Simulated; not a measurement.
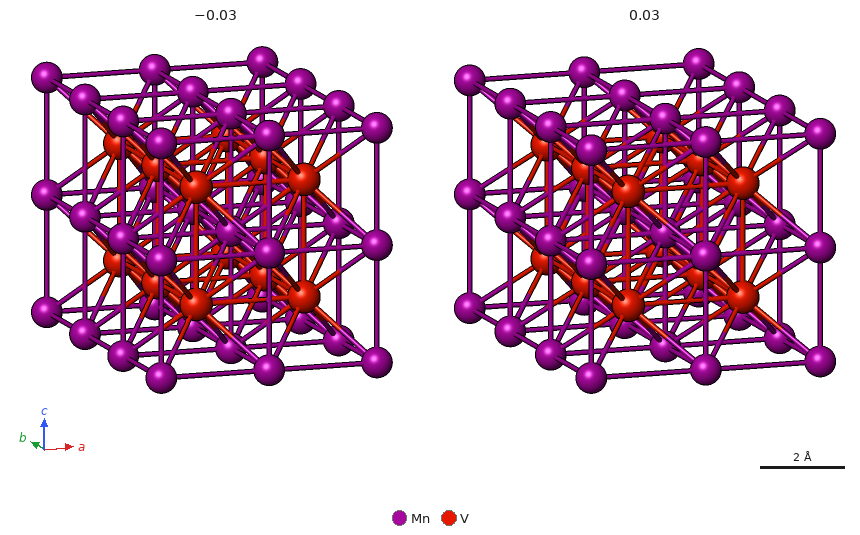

Solid MnV (set up in Pm-3m), under biaxial strain in the a–b plane (c relaxed, atoms fixed by symmetry), with energies (extrapolated to zero smearing) counted from the relaxed crystal, which is the row at zero. The picture shows the first and the last member. The picture is a ball-and-stick view of the cell of the calculation, repeated 2 × 3 × 2 with one cell outlined, seen slightly off an axis.

Computed with an electronic-structure code: DFT PBEsol, scalar-relativistic, plane waves, PAW. (plane-wave cutoff 420 eV; k-point mesh 18 × 18 × 18; occupations gaussian; smearing width 0.1 eV; no spin polarisation; force threshold 0.008 eV/Å)

```json
{"strain": "−0.03", "energy (meV/atom)": "41.46", "a (Å)": "2.752", "c (Å)": "2.883"}
{"strain": "−0.02", "energy (meV/atom)": "18.09", "a (Å)": "2.780", "c (Å)": "2.865"}
{"strain": "−0.01", "energy (meV/atom)": "4.36", "a (Å)": "2.809", "c (Å)": "2.850"}
{"strain": "0.0", "energy (meV/atom)": "0.00", "a (Å)": "2.837", "c (Å)": "2.837"}
{"strain": "0.01", "energy (meV/atom)": "4.43", "a (Å)": "2.865", "c (Å)": "2.824"}
{"strain": "0.02", "energy (meV/atom)": "?", "a (Å)": "?", "c (Å)": "?"}
{"strain": "0.03", "energy (meV/atom)": "36.65", "a (Å)": "2.922", "c (Å)": "2.799"}
```

One row is withheld. What does the calculation give there?

A parabola through three neighbouring rows (0.0, 0.01, 0.03) gives, with Lagrange weights, (−0.3333)(0.00) + (1.0000)(4.43) + (0.3333)(36.65) = 16.65 meV/atom. The calculation gives 16.87 meV/atom (a = 2.894 Å, c = 2.811 Å). The estimate is 0.22 meV/atom too low. From the first member to the last: Mn–Mn 2.752 → 2.922 Å, V–V 2.752 → 2.922 Å, Mn–Mn 2.883 → 2.799 Å.

The whole series:

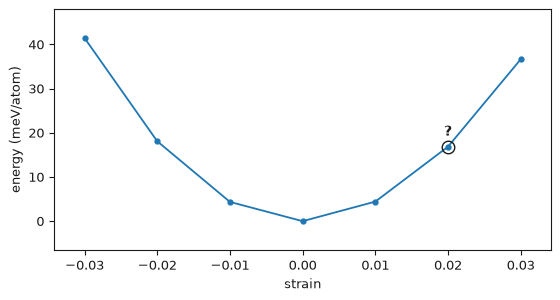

Whether another phase lies lower wasn't checked.

Limits of the set-up: an element that often carries a moment was run without spin polarisation.

Wall time of the runs with 2 atoms in the input, where recorded: PBEsol single point, 5.5 s on one thread of Arm Neoverse V2; PBEsol cell relaxation (6 runs), 20 to 23 s each on one thread of AMD EPYC 9R45 (Zen 5). Launch command: `dft run input.yaml --threads 1 --pin off --max-ram 2560MiB --backend cpu --events-out ev --progress --plain --runs-dir out`. The times give a sense of scale, and aren't a controlled comparison. The hosts were shared, so the times are rough. The program was a development build.
